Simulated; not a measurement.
# CuO (P-1): notebook

Aim: see how the results for CuO move with the level of theory and the settings. Levels: PBE, PBEsol, RPBE. Tasks: density of states, phonons, single point, equation of state, band structure.

All numbers are computed with an electronic-structure code; they aren't measurements. Logs are shortened: lines on timing, memory, paths and dates and some standing lists are left out, and cuts for length are marked.

## Step 1: Starting point

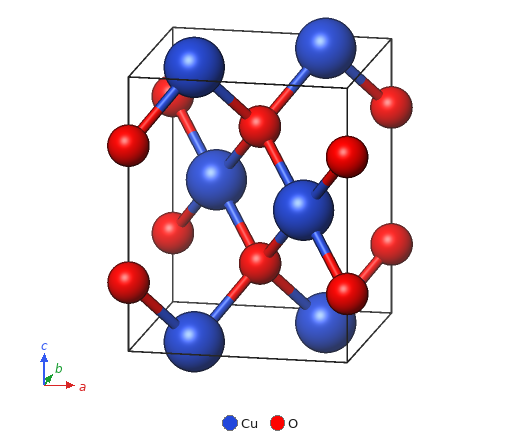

The structure, seen slightly off an axis (copper blue, oxygen red).

The cell comes from a database or a generator and needn't be the stable form of this composition.

## Step 2: Density of states, PBE

input.yaml

```yaml
crystal:
  lattice:
    - [2.8795009639, 0.0, 0.0]
    - [0.039072758, 2.8792794796, 0.0]
    - [0.0174953863, 0.0172449008, 5.1763391994]
  atoms:
    - { symbol: Cu, position: [0.0, 0.5, 0.0] }
    - { symbol: Cu, position: [0.5, 0.0, 0.5] }
    - { symbol: O, position: [0.99842397, 0.00167178, 0.7498871] }
    - { symbol: O, position: [0.00157603, 0.99832822, 0.2501129] }
hamiltonian:
  xc: pbe
  pseudopotentials: { kind: paw }
kpoints:
  mp_grid: { grid: [9, 9, 5] }
scf:
  occupations: { method: fermi_dirac, width: 0.05 }
  n_extra_bands: 10
output:
  forces: true
  stress: true
  eigenvalues: true
  dos: { projected: false, de: 0.05, nscf_kmesh: { grid: [14, 14, 8] } }
```

Potentials or basis: built-in PAW.

On the command line:

```bash
$ dft run input.yaml --threads 2 --pin off --max-ram 5632MiB --backend cpu --events-out ev --progress --plain --runs-dir out
```

What it wrote:

```text
Warning: RAYON_NUM_THREADS=2 ignored (pool sized by the plan → 2); use --threads N
scf.n_extra_bands = 10 over 25 filled bands (N_el = 50.0): the run solves 35 bands
Engine: dft, aarch64-unknown-linux-gnu
Pseudopotentials: kind: paw
Pseudopotential: Cu, paw, valence charge 19, recommended cutoff 420 eV (normal), Cu.paw
Pseudopotential: O, paw, valence charge 6, recommended cutoff 420 eV (normal), O.paw
Functional definition: PBE
  parameter kappa = 0.804
  parameter beta = 0.06672455060314922
  exchange = pbe_x(kappa = kappa, mu = beta*pi^2/3)
  correlation = pbe_c(beta = beta)
Crystal: 4 atoms, lattice volume = 42.916 Å³
Basis set: ecut = 420 eV, 827 PW (Γ), exchange–correlation on 40×40×72 points (8 copies of the dense FFT grid, shifted against one another)
Bands: 35, of which v1, the nominal top of the filled ones, is band 25 counted from 1 (24 counted from 0)
Symmetry: 2 space group operations
Space group: P-1 (ITA 2), of the structure as read, at distance tolerance 3.5e-5 Å
k-points: 203 of 405
Non-local potential: Cu, projectors of the file, l = 0: 3, l = 1: 2, l = 2: 3, l = 3: 1
Non-local potential: O, projectors of the file, l = 0: 2, l = 1: 2, l = 2: 1
PAW form: soft (Blöchl's): semilocal exchange-correlation on the pseudo side does not see the compensation charge
PAW one-centre angular grid: Cu, 590 points (default); XC on 64 Gauss nodes
PAW one-centre angular grid: O, 110 points (default); XC on 64 Gauss nodes
Initial density: superposition of atomic densities (neutral atoms: chi_scale 0, normalization atom), corrected by the library's trained network
Initial wavefunctions: pseudopotential atomic-orbital guess
Functional: x = pbe(κ = 0.804, μ = 0.2195149727645171), c = pbe(β = 0.06672455060314922)
SCF iter   1: F=—  HF=-14382.535274 eV  |F-HF|=—  |Δ(HF+E_count)|=         —  Δρ=5.75e-3  dr2=4.60e-3  ethr=1.77e-3  ⟨swp⟩=5.4  Hψ=27185  notcnv=0  defer=43
preconditioner: auto → LDOS  [metal: Δε(μ)=0.049 eV  Ē_g=15.594 eV  σ=0.050 eV  W_gap=0.24  n_scr=16 (ndim 8)  ℏωp=33.1 eV  f_vac=0.037  D(μ)=2.27/eV (n_scr^D=18)  β→1.0]
SCF iter   2: F=—  HF=-14382.534853 eV  |F-HF|=—  |Δ(HF+E_count)|=   4.21e-4  Δρ=1.38e-3  dr2=2.79e-4  ethr=9.21e-6  ⟨swp⟩=2.0  Hψ=11980  notcnv=0  defer=342
SCF iter   3: F=—  HF=-14382.534807 eV  |F-HF|=—  |Δ(HF+E_count)|=   4.63e-5  Δρ=4.96e-4  dr2=8.39e-5  ethr=5.58e-7  ⟨swp⟩=2.0  Hψ=7403  notcnv=0  defer=342
SCF iter   4: F=—  HF=-14382.534650 eV  |F-HF|=—  |Δ(HF+E_count)|=   1.57e-4  Δρ=1.25e-4  dr2=3.82e-6  ethr=1.68e-7  ⟨swp⟩=2.4  Hψ=8656  notcnv=0  defer=342
SCF iter   5: F=—  HF=-14382.534650 eV  |F-HF|=—  |Δ(HF+E_count)|=   7.48e-7  Δρ=1.72e-4  dr2=6.76e-6  ethr=7.64e-9  ⟨swp⟩=2.0  Hψ=11604  notcnv=0  defer=342
SCF iter   6: F=—  HF=-14382.534649 eV  |F-HF|=—  |Δ(HF+E_count)|=   1.73e-6  Δρ=2.97e-5  dr2=2.43e-7  ethr=7.64e-9  ⟨swp⟩=2.0  Hψ=9499  notcnv=0  defer=342
SCF iter   7: F=-14382.534649 eV  HF=-14382.534649 eV  |F-HF|=2.33e-8  |Δ(HF+E_count)|=   3.11e-8  Δρ=8.75e-6  dr2=2.10e-8  ethr=2.00e-10  ⟨swp⟩=7.5  Hψ=28701  notcnv=0
SCF 1 converged in 7 iterations: F = -14382.534649 eV  dr2 = 2.10e-8
NSCF: frozen V_eff on 788 k-points
SCF converged after 7 iterations
Free energy (F): -14382.534649 eV
Harris-Foulkes:  -14382.534649 eV  (|F-HF|=2.33e-8)
Internal energy: -14382.515318 eV  (E = F + TS)
E sigma→0 (E₀):  -14382.524983 eV
Entropy (-TS):   -0.019330 eV (-4.833 meV/atom)
Fermi energy:    11.438599 eV
--- Per-component energies (eV) ---
  E_band       = -903.809384
  E_kinetic    = 943.088390
  E_local      = -10027.922552  (includes V_loc(G=0)·N_el)
  E_nonlocal   = 875.602872
  E_hartree    = 4343.297827
  E_xc         = -324.115014
  E_vxc        = -416.062556  (∫ρ·V_xc dr)
  E_paw        = -3636.774215  (= ΣΔE_a)
  E_vpaw       = -965.100660  (= ΣTr[D̂ρ^β])
  E_aug_tail   = 0.005570  (compensation charges beyond the density's cutoff)
  E_ewald      = -6555.698196
  E_smearing   = -0.019330  (= −TS)
  E_closure    = -0.000000  (closes the sum)
  Σ components = -14382.534649   (vs F -14382.534649, Δ=0.00e0)
--- Forces (eV/Å), atoms counted from 1 ---
  atom   1  Cu     0.00000000     0.00000000     0.00000000
  atom   2  Cu     0.00000000     0.00000000     0.00000000
  atom   3  O      0.00333341    -0.00484237     0.00991587
  atom   4  O     -0.00333341     0.00484237    -0.00991587
  max |Σ_I F_I| component: 0.00e0 eV/Å
--- Stress (GPa, compression-positive) ---
        6.465832      -0.047189       0.001372
       -0.047189       6.419001       0.015078
        0.001371       0.015078       4.579650
  P = ⅓ Tr σ = 5.8215 GPa (58.215 kbar)
--- Band table (eV; the first three rows and the last of 203) ---
  k-point 0: bands = ["-101.3645", "-101.3606", "-58.8583", "-58.8539", "-58.8211", "-58.8136", "-58.5243", "-58.5217", "-8.6172", "-7.3023", "3.0211", "5.8634", "5.8911", "7.5568", "7.9453", "7.9498", "7.9919", "8.2899", "8.6518", "8.9734", "8.9840", "9.0203", "9.1033", "9.3908", "12.1051", "12.1386", "12.9159", "17.6083", "18.7633", "25.0844", "26.1810", "26.2052", "26.4806", "27.1215", "27.6819"]
  k-point 1: bands = ["-101.3645", "-101.3606", "-58.8583", "-58.8539", "-58.8207", "-58.8141", "-58.5243", "-58.5217", "-8.5116", "-7.4541", "3.4087", "5.8839", "5.9075", "7.3045", "7.7229", "7.7379", "7.7433", "7.9892", "8.8726", "9.0282", "9.0952", "9.2914", "9.3086", "9.3104", "11.9381", "11.9683", "13.4279", "16.6886", "19.9986", "25.1970", "25.7253", "26.4013", "26.4082", "26.8941", "27.6313"]
  k-point 2: bands = ["-101.3645", "-101.3607", "-58.8583", "-58.8539", "-58.8198", "-58.8151", "-58.5243", "-58.5217", "-8.2193", "-7.8191", "4.4546", "5.8866", "5.9226", "5.9341", "7.5025", "7.5032", "7.8269", "7.9484", "8.9810", "9.0489", "9.0740", "9.1200", "9.7851", "9.7943", "11.6083", "11.6241", "14.4585", "15.5564", "21.9503", "24.0249", "25.5502", "26.1615", "26.8426", "26.8792", "27.4657"]
  k-point 202: bands = ["-101.3636", "-101.3599", "-58.8727", "-58.8548", "-58.8178", "-58.8141", "-58.5336", "-58.5248", "-7.8507", "-7.1648", "4.3010", "4.4359", "5.5770", "5.8912", "6.9838", "7.2477", "8.2705", "8.7166", "8.7650", "8.9565", "9.1263", "9.3638", "9.5567", "9.8631", "11.3278", "11.9160", "15.3882", "17.0349", "19.2080", "22.1138", "23.0289", "25.5413", "25.6897", "28.4017", "28.8710"]
```

Wall time 15 s (2 threads of Arm Neoverse V2, shared host); peak memory 0.7 GiB.

Results:

* Free energy: -14382.5346 eV
* Pressure: 5.8 GPa
* Largest force: 0.012 eV/Å
* Band gap on the k mesh: none (metal or under the smearing width)
* Density of states at the Fermi level: 2.34 states/eV per cell

Forces on the atoms (eV/Å):
```
Cu   0.000  0.000  0.000
Cu   0.000  0.000  0.000
O    0.003 -0.005  0.010
O   -0.003  0.005 -0.010
```

States per cell in windows of 1 eV (zero at the Fermi level; states under -8 eV left out):
| from (eV) | total |
| --- | --- |
| -8.0 | 1.20 |
| -7.0 | 3.05 |
| -6.0 | 4.39 |
| -5.0 | 2.56 |
| -4.0 | 2.76 |
| -3.0 | 10.99 |
| -2.0 | 3.15 |
| -1.0 | 1.92 |
| 0.0 | 1.88 |
| 1.0 | 0.04 |
| 2.0 | 0.21 |
| 3.0 | 0.90 |
| 4.0 | 1.21 |
| 5.0 | 1.57 |
| 6.0 | 0.10 |
| 7.0 | 0.23 |

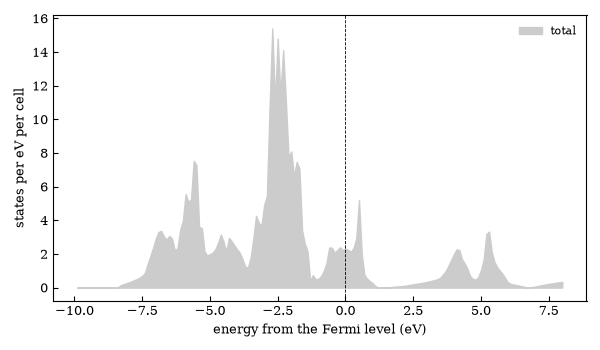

Density of states, up to where the computed bands end.

Caveat: the pressure holds a Pulay correction of +0.7 GPa for the finite cutoff; the run has no spin polarisation, though such a crystal can be magnetic; semilocal functionals often make such compounds metallic where correlation or magnetic order opens a gap, which also shifts bond lengths. With open d or f shells a metallic result of PBE can be an artefact of self-interaction; +U or a hybrid may open a gap.

## Step 3: Phonons, PBEsol

input.yaml, as its differences from that of step 2:

```diff
@@ -11,13 +11,9 @@
 hamiltonian:
-  xc: pbe
+  xc: pbesol
   pseudopotentials: { kind: paw }
 kpoints:
-  mp_grid: { grid: [9, 9, 5] }
+  mp_grid: { grid: [8, 8, 5] }
 scf:
   occupations: { method: fermi_dirac, width: 0.05 }
-  n_extra_bands: 10
-output:
-  forces: true
-  stress: true
-  eigenvalues: true
-  dos: { projected: false, de: 0.05, nscf_kmesh: { grid: [14, 14, 8] } }
+phonons:
+  method: dfpt
```

Potentials or basis: built-in PAW.

On the command line:

```bash
$ dft run input.yaml --threads 2 --pin off --max-ram 5632MiB --backend cpu --events-out ev --progress --plain --runs-dir out
```

What it wrote:

```text
Warning: RAYON_NUM_THREADS=2 ignored (pool sized by the plan → 2); use --threads N
[... 4 set-up lines as earlier in the session ...]
Functional definition: PBEsol
  exchange = pbesol_x
  correlation = pbesol_c
Crystal: 4 atoms, lattice volume = 42.916 Å³
Basis set: ecut = 420 eV, 827 PW (Γ), exchange–correlation on 40×40×72 points (8 copies of the dense FFT grid, shifted against one another)
Bands: 30, of which v1, the nominal top of the filled ones, is band 25 counted from 1 (24 counted from 0)
[... 1 set-up line as earlier in the session ...]
k-points: 162 of 320 (irreducible under 1 space group operation, time reversal used)
[... 3 set-up lines as earlier in the session ...]
PAW frozen core: Cu, regenerated for the run's functional, and the local potential with it (the file was generated under x = pbe(κ = 0.804, μ = 0.2195149727645171), c = pbe(β = 0.06672455060314922))
PAW frozen core: O, regenerated for the run's functional, and the local potential with it (the file was generated under x = pbe(κ = 0.804, μ = 0.2195149727645171), c = pbe(β = 0.06672455060314922))
[... 4 set-up lines as earlier in the session ...]
Functional: x = pbesol(κ = 0.804, μ = 0.12345679012345678), c = pbesol(β = 0.046)
SCF iter   1: F=—  HF=-14296.586723 eV  |F-HF|=—  |Δ(HF+E_count)|=         —  Δρ=1.90e-2  dr2=1.06e-1  ethr=1.77e-3  ⟨swp⟩=5.6  Hψ=17369  notcnv=0
preconditioner: auto → LDOS  [metal: Δε(μ)=0.061 eV  Ē_g=11.219 eV  σ=0.050 eV  W_gap=0.29  n_scr=16 (ndim 8)  ℏωp=33.1 eV  f_vac=0.037  D(μ)=1.98/eV (n_scr^D=16)  β→1.0]
SCF iter   2: F=—  HF=-14296.619311 eV  |F-HF|=—  |Δ(HF+E_count)|=   3.26e-2  Δρ=2.87e-2  dr2=1.85e-1  ethr=2.11e-4  ⟨swp⟩=2.4  Hψ=11126  notcnv=0  recentre
SCF iter   3: F=—  HF=-14296.555291 eV  |F-HF|=—  |Δ(HF+E_count)|=   6.40e-2  Δρ=3.64e-3  dr2=4.67e-3  ethr=2.11e-4  ⟨swp⟩=2.3  Hψ=9450  notcnv=0
SCF iter   4: F=—  HF=-14296.554155 eV  |F-HF|=—  |Δ(HF+E_count)|=   1.14e-3  Δρ=1.69e-3  dr2=8.22e-4  ethr=9.35e-6  ⟨swp⟩=2.2  Hψ=8078  notcnv=0
SCF iter   5: F=—  HF=-14296.554030 eV  |F-HF|=—  |Δ(HF+E_count)|=   1.25e-4  Δρ=4.02e-4  dr2=4.44e-5  ethr=1.64e-6  ⟨swp⟩=2.2  Hψ=6696  notcnv=0
SCF iter   6: F=—  HF=-14296.554026 eV  |F-HF|=—  |Δ(HF+E_count)|=   3.89e-6  Δρ=9.29e-5  dr2=2.23e-6  ethr=8.88e-8  ⟨swp⟩=2.0  Hψ=6194  notcnv=0
SCF iter   7: F=—  HF=-14296.554026 eV  |F-HF|=—  |Δ(HF+E_count)|=   3.85e-7  Δρ=3.09e-5  dr2=2.51e-7  ethr=4.45e-9  ⟨swp⟩=2.3  Hψ=7459  notcnv=0
SCF iter   8: F=—  HF=-14296.554026 eV  |F-HF|=—  |Δ(HF+E_count)|=   5.47e-9  Δρ=7.41e-6  dr2=1.43e-8  ethr=5.01e-10  ⟨swp⟩=1.6  Hψ=6778  notcnv=0
SCF iter   9: F=—  HF=-14296.554026 eV  |F-HF|=—  |Δ(HF+E_count)|=  4.62e-10  Δρ=9.78e-7  dr2=2.54e-10  ethr=2.86e-11  ⟨swp⟩=2.3  Hψ=7366  notcnv=0
SCF iter  10: F=—  HF=-14296.554026 eV  |F-HF|=—  |Δ(HF+E_count)|=  9.09e-12  Δρ=2.89e-7  dr2=2.28e-11  ethr=1.00e-12  ⟨swp⟩=1.0  Hψ=4869  notcnv=0
SCF iter  11: F=-14296.554026 eV  HF=-14296.554026 eV  |F-HF|=5.46e-12  |Δ(HF+E_count)|=  3.64e-12  Δρ=4.71e-8  dr2=6.34e-13  ethr=1.00e-12  ⟨swp⟩=5.0  Hψ=18980  notcnv=0
SCF 1 converged in 11 iterations: F = -14296.554026 eV  dr2 = 6.34e-13
DFPT response loops at Γ: preconditioner auto → Kerker (q_TF=auto, 2.799 Å⁻¹) (partly filled bands, converged f_vac=0.032); β = 1.00, the filter's whole step (`scf.mixing.beta` (0.50) is not read by the response loops under this deck's `scf.mixing.preconditioner`; to damp them name `kerker` or `kerker_dos`, under which they read `scf.mixing.beta`, and type it under 1.00, their step now; both keys bind the ground state too); Broyden in place of MSR1
SCF converged after 11 iterations
Free energy (F): -14296.554026 eV
Harris-Foulkes:  -14296.554026 eV  (|F-HF|=5.46e-12)
Internal energy: -14296.535992 eV  (E = F + TS)
E sigma→0 (E₀):  -14296.545009 eV
Entropy (-TS):   -0.018034 eV (-4.508 meV/atom)
Fermi energy:    11.263024 eV
--- Per-component energies (eV) ---
  E_band       = -908.854326
  E_kinetic    = 941.341609
  E_local      = -10023.273448  (includes V_loc(G=0)·N_el)
  E_nonlocal   = 879.744611
  E_hartree    = 4333.830416
  E_xc         = -320.653010
  E_vxc        = -413.710218  (∫ρ·V_xc dr)
  E_paw        = -3552.316450  (= ΣΔE_a)
  E_vpaw       = -960.623248  (= ΣTr[D̂ρ^β])
  E_aug_tail   = 0.005495  (compensation charges beyond the density's cutoff)
  E_ewald      = -6555.698196
  E_core_change = 0.482980  (= ΣΔE_core)
  E_smearing   = -0.018034  (= −TS)
  E_closure    = -0.000000  (closes the sum)
  Σ components = -14296.554026   (vs F -14296.554026, Δ=0.00e0)
--- Band table (eV; the first three rows and the last of 162) ---
  k-point 0: bands = ["-101.2084", "-101.2047", "-58.8555", "-58.8511", "-58.8161", "-58.8086", "-58.5200", "-58.5174", "-8.7225", "-7.3775", "2.7815", "5.6660", "5.6941", "7.3688", "7.7688", "7.7732", "7.8165", "8.1260", "8.4772", "8.8104", "8.8211", "8.8639", "8.9480", "9.2381", "11.9387", "11.9721", "12.6823", "17.2998", "18.5420", "24.7372"]
  k-point 1: bands = ["-101.2084", "-101.2047", "-58.8555", "-58.8511", "-58.8157", "-58.8091", "-58.5200", "-58.5174", "-8.6151", "-7.5337", "3.1748", "5.6859", "5.7097", "7.1193", "7.5375", "7.5633", "7.5673", "7.8135", "8.7099", "8.8719", "8.9398", "9.1311", "9.1484", "9.1517", "11.7685", "11.7986", "13.1978", "16.4223", "19.7387", "24.8478"]
  k-point 2: bands = ["-101.2085", "-101.2047", "-58.8555", "-58.8511", "-58.8147", "-58.8101", "-58.5200", "-58.5174", "-8.3171", "-7.9081", "4.2341", "5.6827", "5.7232", "5.7349", "7.3299", "7.3306", "7.6442", "7.7706", "8.8201", "8.8928", "8.9182", "8.9606", "9.6289", "9.6383", "11.4306", "11.4466", "14.2272", "15.3131", "21.6746", "23.7388"]
  k-point 161: bands = ["-101.2069", "-101.2031", "-58.8699", "-58.8654", "-58.8117", "-58.8075", "-58.5314", "-58.5289", "-7.3020", "-7.1731", "4.9084", "4.9679", "5.5002", "5.5532", "5.6042", "5.6239", "8.1437", "8.4080", "8.9164", "8.9212", "9.1866", "9.1909", "9.9174", "9.9212", "10.4066", "11.2470", "14.5186", "15.8317", "21.7598", "21.9475"]
--- Phonons (Γ-DFPT): 9 representative perturbations + reference, on 162 of 320 k-points (Σ response iterations 32) ---
  k mesh reduced under 1 symmetry operation, with k and −k counted as one. Each operation leaves every solved perturbation unchanged. A smaller set is not used because it would not reduce the number of displacements times k-points to solve
  ASR residual: 1.259e-3 → 0.000e0 eV/Å²; symmetrization residual: 6.053e-6 eV/Å²
  ASR residual per site (eV/Å²): 1.18e-3 1.26e-3 3.14e-4 3.14e-4
  Γ frequencies (cm⁻¹): 0.00 0.00 0.00 174.47 175.26 289.68 299.59 301.32 466.63 469.43 499.90 526.83
  non-analytic LO–TO correction: not included (Born effective charges unavailable; polar crystals: no LO–TO splitting at Γ)
```

second_order_force_constants.tsv:

```text
# format = dft-second-order-force-constants/2
# a1_ang = 2.8795009639e0 0e0 0e0
[... 32 lines left out ...]
1	1	0	0	0	1	1.5157122379587094e1	-1.1314635924637384e-2	1.66216585371839e-3	-1.1314635924637384e-2	4.875917754593843e0	5.8993419475926456e-2	1.6621658537183891e-3	5.8993419475926456e-2	1.5710283400903478e1
[... 8 lines left out ...]
3	2	0	0	0	2	2.1706106927794853e0	2.0805001595420727e-2	-1.5510215692802753e-2	2.0805001595420727e-2	2.1724188092810737e0	-1.6258984565421478e-2	-1.5510215692802753e-2	-1.6258984565421478e-2	-2.2920901996449743e0
3	3	0	0	0	3	7.5057944395621e0	4.030698852841859e-2	4.1245889079172524e-2	4.0306988528418575e-2	7.460435080017606e0	5.095303805955501e-2	4.1245889079172524e-2	5.095303805955501e-2	1.4036647175633945e1
```

Run time: 80 s. Hardware: 2 threads of Arm Neoverse V2, shared host; peak memory 0.91 GiB.

What came out:

* Free energy: -14296.5540 eV
* Band gap on the k mesh: none (metal or under the smearing width)
* Highest phonon frequency at Γ: 527 cm⁻¹

Levels at points of the mesh, in eV from the Fermi level:
```tsv
k point	band 21	band 22	band 23	band 24	band 25	band 26	band 27	band 28	band 29	band 30
(0.00, 0.00, 0.00)	-2.44	-2.40	-2.32	-2.02	0.68	0.71	1.42	6.04	7.28	13.47
(0.00, -0.50, 0.00)	-2.26	-1.93	-1.58	-1.51	0.24	0.47	3.37	5.97	6.49	11.01
(-0.50, 0.00, 0.00)	-2.26	-1.93	-1.58	-1.50	0.24	0.46	3.37	5.98	6.49	11.01
(-0.50, -0.50, 0.00)	-2.35	-2.34	-1.61	-1.16	-1.15	1.20	2.00	7.02	9.76	10.02
```

Phonon frequencies in cm⁻¹ (negative: imaginary):
| q point | frequencies |
| --- | --- |
| (0.000, 0.000, 0.000) | 0 0 0 174 175 290 300 301 467 469 500 527 |

Caveat: the run has no spin polarisation, though such a crystal can be magnetic; semilocal functionals often make such compounds metallic where correlation or magnetic order opens a gap, which also shifts bond lengths. With open d or f shells a metallic result of PBEsol can be an artefact of self-interaction; +U or a hybrid may open a gap.

## Step 4: Single point, RPBE, 10.09 Å³/atom (volume scaled by 0.94)

input.yaml

```yaml
crystal:
  lattice:
    - [2.8207191443, 0.0, 0.0]
    - [0.038275131, 2.8205021813, 0.0]
    - [0.0171382374, 0.0168928653, 5.0706699737]
  atoms:
    - { symbol: Cu, position: [0.0, 0.5, 0.0] }
    - { symbol: Cu, position: [0.5, 0.0, 0.5] }
    - { symbol: O, position: [0.99842397, 0.00167178, 0.7498871] }
    - { symbol: O, position: [0.00157603, 0.99832822, 0.2501129] }
hamiltonian:
  xc: rpbe
  pseudopotentials: { kind: paw }
kpoints:
  mp_grid: { grid: [9, 9, 5] }
scf:
  occupations: { method: fermi_dirac, width: 0.05 }
output:
  forces: true
  stress: true
  eigenvalues: true
```

On the command line:

```bash
$ dft run input.yaml --threads 2 --pin off --max-ram 5632MiB --backend cpu --events-out ev --progress --plain --runs-dir out
```

Run time: 4.7 s. Hardware: 2 threads of Arm Neoverse V2, shared host; peak memory 0.44 GiB.

The run converged. Its results:

```
Free energy            : -14396.0686 eV
Pressure               : 24.3 GPa
Largest force          : 0.012 eV/Å
Band gap on the k mesh : none (metal or under the smearing width)
```

Caveat: the pressure holds a Pulay correction of +0.6 GPa for the finite cutoff; the run has no spin polarisation, though such a crystal can be magnetic; semilocal functionals often make such compounds metallic where correlation or magnetic order opens a gap, which also shifts bond lengths.

[end of part 1 of 2]
